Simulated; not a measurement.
Si₂W: several calculations on one system

### Relaxation

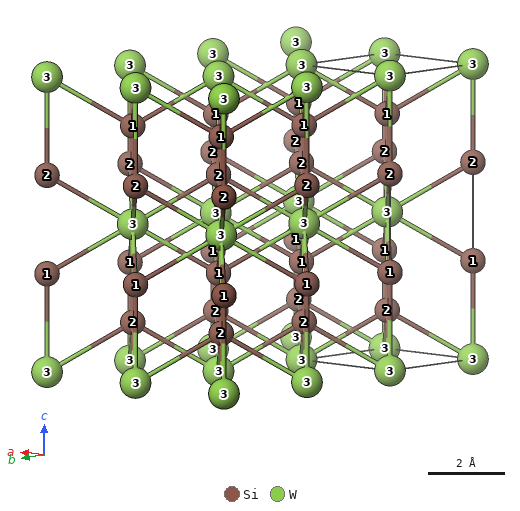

This is the input geometry for a relaxation of a crystal of Si₂W (set up in I4/mmm). The picture is a ball-and-stick view of the conventional cell (2 times the calculation's cell), repeated 2 × 3 × 1 with one cell outlined, seen from a free direction. Lengths and directions refer to the drawn axes.

Computed with an electronic-structure code, DFT PBEsol, scalar-relativistic, plane waves, PAW.

Input file:
```yaml
crystal:
  lattice:
    - [-1.606, 1.606, 3.94]
    - [1.606, -1.606, 3.94]
    - [1.606, 1.606, -3.94]
  atoms:
    - { symbol: Si, position: [0.333, 0.333, 0.0] }
    - { symbol: Si, position: [0.667, 0.667, 0.0] }
    - { symbol: W, position: [0.0, 0.0, 0.0] }
basis:
  ecutwfc: 420
kpoints:
  mp_grid: { grid: [18, 18, 18] }
hamiltonian:
  xc: pbesol
scf:
  occupations: { method: gaussian, width: 0.1 }
output:
  forces: true
  stress: true
  eigenvalues: true
  write_density: true
  write_potential: true
  elf: true
  volumetric_format: npy
relax:
  adjacent_minimum: "off"
  f_tol: 0.005
  max_steps: 80
  cell: { stress_tol: 0.05 }
```

Command:
```bash
dft run input.yaml --threads 1 --pin off --max-ram 2560MiB --backend cpu --events-out ev --progress --plain --runs-dir out
```

### Predict the outcome.

The largest moves relative to the cell, 0.012 Å, are those of Si1 and Si2. Si1 goes along +c. W stays in place. Cell: a = b 3.212 → 3.203 Å (−0.3 %), c 7.880 → 7.816 Å (−0.8 %). Volume −1.4 %. Among the contacts that change: Si1–W3 2.625 → 2.608 Å, W3–W3 3.212 → 3.203 Å. The space group stays I4/mmm (No. 139). Over 3 accepted moves (4 points after the start) the energy falls by 10.9 meV per cell of the calculation. The largest force component goes from 0.27 to 0.0037 eV/Å. Pressure: −3.54 GPa at the start and 0.00 GPa at the end. The SCF was repeated once at an unchanged geometry on a basis and grid sized afresh for the cell, which shifted the energy by 0.2 meV per cell of the calculation at most.

History of the run:

```csv
step,"E − E(0), meV/atom","largest force component, eV/Å","pressure, GPa","volume, Å³/atom",note
0,0.00,0.2746,-3.54,13.550,
1,-3.23,0.0305,1.61,13.274,
2,-3.69,0.0150,-0.02,13.361,
3,-3.70,0.0037,0.01,13.360,
4,-3.65,0.0037,0.00,13.360,"same geometry, new basis"
```

### Scan

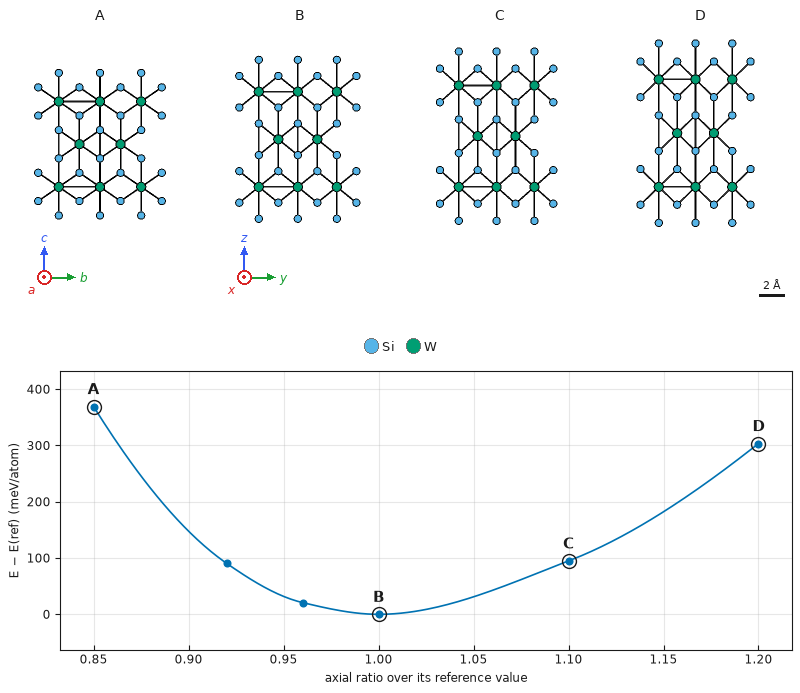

A scan of solid Si2W (I4/mmm): the ratio of the cell's length along z to its lengths across, counted as 1 for the reference, is changed at fixed volume (a c/a path), with the atoms kept at their fractional coordinates. x, y and z are the Cartesian axes of the input. The lettered frames are marked on the plot. A ball-and-stick model of the conventional cell (2 times the calculation's cell), repeated 2 × 2 × 1 with one cell outlined, seen along the a axis. Lengths and directions refer to the drawn axes.

Method: DFT PBEsol, scalar-relativistic, plane waves, PAW. Set-up: plane-wave cutoff 420 eV; k-point mesh 24 × 24 × 24; occupations gaussian; smearing width 0.15 eV; no spin polarisation. Energies (free energies at the smearing named) are counted from the relaxed crystal.

Q: What does the scan show?

A: Of the computed points the lowest is at the relative ratio 1.00, 0 meV/atom. The end points stand at 369 meV/atom (0.85) and 303 meV/atom (1.20). The distortion keeps the space group I4/mmm. At the relative ratio 1.20 the cell of the drawing goes a 3.202 → 3.014 Å, b 3.202 → 3.014 Å, c 7.816 → 8.826 Å.

### Scan

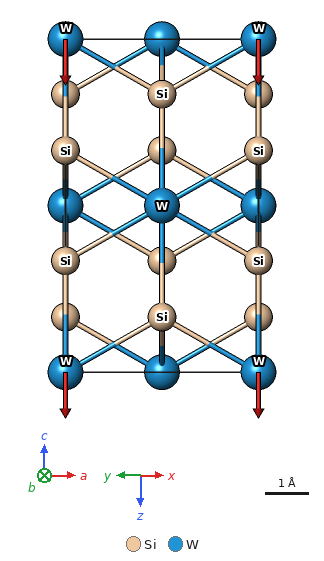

Crystalline Si2W (I4/mmm): W9 (one in each cell of 12 atoms) is moved along Cartesian [0 0 1], all else fixed. The picture shows the reference cell. The red arrows give the direction of positive displacement. Style: ball-and-stick. Shown: the cell of the calculation, along the b axis.

All numbers below come from DFT PBEsol, scalar-relativistic, plane waves, PAW. Set-up: plane-wave cutoff 420 eV; k-point mesh 10 × 10 × 6; occupations gaussian; smearing width 0.15 eV; no spin polarisation. Energies (free energies at the smearing named) are counted from the relaxed crystal.

Input file:
```yaml
crystal:
  lattice:
    - [3.2024995641, -3.2024995641, 0.0]
    - [-3.2024995641, -3.2024995641, 0.0]
    - [0.0, 0.0, -7.8157325223]
  atoms:
    - { symbol: Si, position: [0.0, 0.5, 0.1655010552] }
    - { symbol: Si, position: [0.5, 0.5, 0.6655010552] }
    - { symbol: Si, position: [0.5, 1.0, 0.1655010552] }
    - { symbol: Si, position: [0.0, 1.0, 0.6655010552] }
    - { symbol: Si, position: [0.0, 0.5, 0.8344989448] }
    - { symbol: Si, position: [0.5, 0.5, 0.3344989448] }
    - { symbol: Si, position: [0.5, 1.0, 0.8344989448] }
    - { symbol: Si, position: [0.0, 1.0, 0.3344989448] }
    - { symbol: W, position: [0.0, 0.0, 0.0] }
    - { symbol: W, position: [0.5, 0.0, 0.5] }
    - { symbol: W, position: [0.5, 0.5, 0.0] }
    - { symbol: W, position: [0.0, 0.5, 0.5] }
basis:
  ecutwfc: 420
kpoints:
  mp_grid: { grid: [10, 10, 6] }
hamiltonian:
  xc: pbesol
scf:
  occupations: { method: gaussian, width: 0.15 }
output:
  forces: true
  stress: true
  eigenvalues: true
  write_density: true
  write_potential: true
  elf: true
  volumetric_format: npy
```

Launched with:
```bash
dft run input.yaml --threads 1 --pin off --max-ram 2560MiB --backend cpu --events-out ev --progress --plain --runs-dir out
```

Question: What energies does the calculation give (the displacement: −0.10, −0.06, 0.00, 0.04, 0.08 Å)?

Answer:
```tsv
displacement (Å)	energy change (meV/cell)
−0.10	99.5
−0.06	35.7
0.00	0.0
0.04	15.9
0.08	63.6
```

The lowest computed point lies at the displacement 0.00 Å (0.0 meV/cell). At the ends of the scan the energy is 99.5 meV/cell (−0.10 Å) and 63.6 meV/cell (0.08 Å). The curvature at zero is about 20 eV/Å². At the highest point the shortest interatomic distance is 2.51 Å, against 2.59 Å in the reference. The distortion takes the space group from I4/mmm to P4mm.

The computed profile:

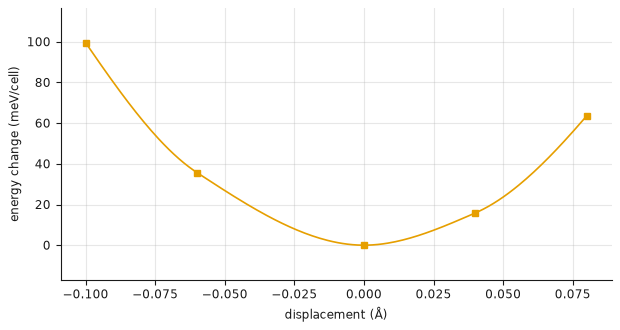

Wall time of the runs, where recorded: PBEsol single point (10 runs, 3 to 12 atoms), 34 to 90 s each on one thread of Arm Neoverse V1; PBEsol cell relaxation (3 atoms), 1.7 min on one thread of Intel Xeon Platinum 8259CL (Skylake/Cascade Lake). Each time covers all that its run computed. The hosts were shared, and the program was a development build.
